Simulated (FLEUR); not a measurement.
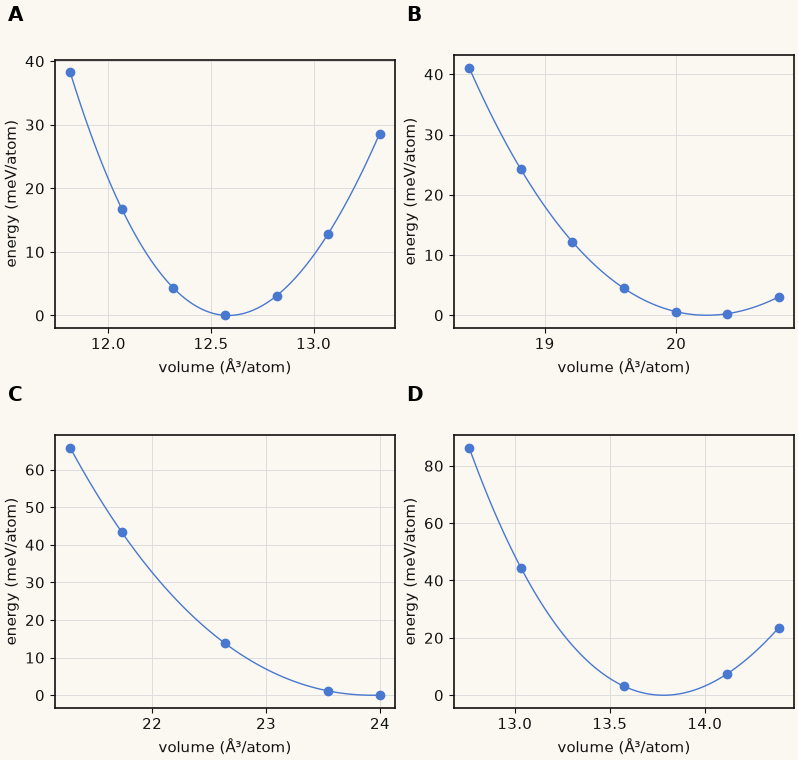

Each panel shows the energy against volume for one of these solids: Ge, Fd-3m (No. 227); HfC, Fm-3m (No. 225); Ru, P6_3/mmc (No. 194); ZnS, P6_3mc (No. 186).

Computed with FLEUR MaX-R8.1 (later development tree): all-electron LAPW DFT, no spin polarisation; energies at scaled volumes of the given cell, shape and fractions fixed, counted from the fit's minimum, third-order Birch-Murnaghan fit. Level: PBE.

### Which panel belongs to which solid?

A is HfC (energy from 0.03 meV/atom to 38.31 meV/atom, V0 12.59 Å³/atom, B0 234 GPa); B is ZnS (energy from 0.25 meV/atom to 41.09 meV/atom, V0 20.23 Å³/atom, B0 69.1 GPa); C is Ge (energy from 0.04 meV/atom to 65.82 meV/atom, V0 23.93 Å³/atom, B0 56.4 GPa); D is Ru (energy from 3.20 meV/atom to 86.27 meV/atom, V0 13.78 Å³/atom, B0 310 GPa).

For Ge, limits of the calculation: the fit and the printed pressures may not fully agree, or the minimum may lie near the end of the range.

For Ru, limits of the calculation: small basis for a fit; the atomic fractions, and in a volume scan the shape, are frozen while scaling, which makes layered, chain and framework solids too stiff.

For ZnS, limits of the calculation: the atomic fractions, and in a volume scan the shape, are frozen while scaling, which makes layered, chain and framework solids too stiff.
